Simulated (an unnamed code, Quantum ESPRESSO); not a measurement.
Misses of the computed equilibrium volume against measured values for 14 crystals, in order of the measured value (5.91 to 33.73 Å³/atom). Calculated with the unnamed code, Quantum ESPRESSO for static lattices; spin-orbit coupling is off unless named.

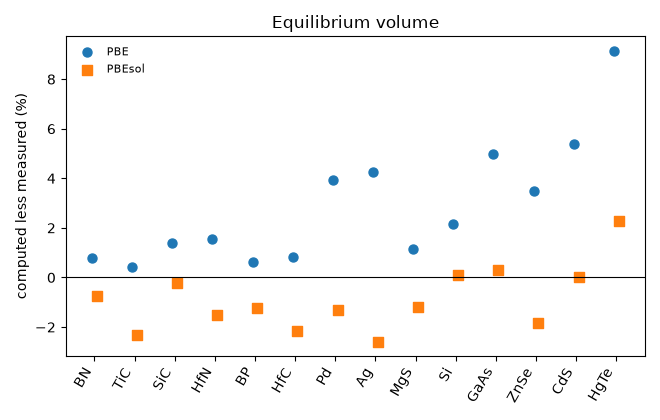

Read the plot: how do the levels err?

PBEsol lies closest. Mean absolute errors: PBEsol 1.3, PBE 2.9 %; mean signed errors: PBE +2.9, PBEsol -0.9. The worst miss is PBE on HgTe (+9.1). Measured values are compiled from printed reference works.

The unnamed code was a development build. Quantum ESPRESSO was version 7.5.
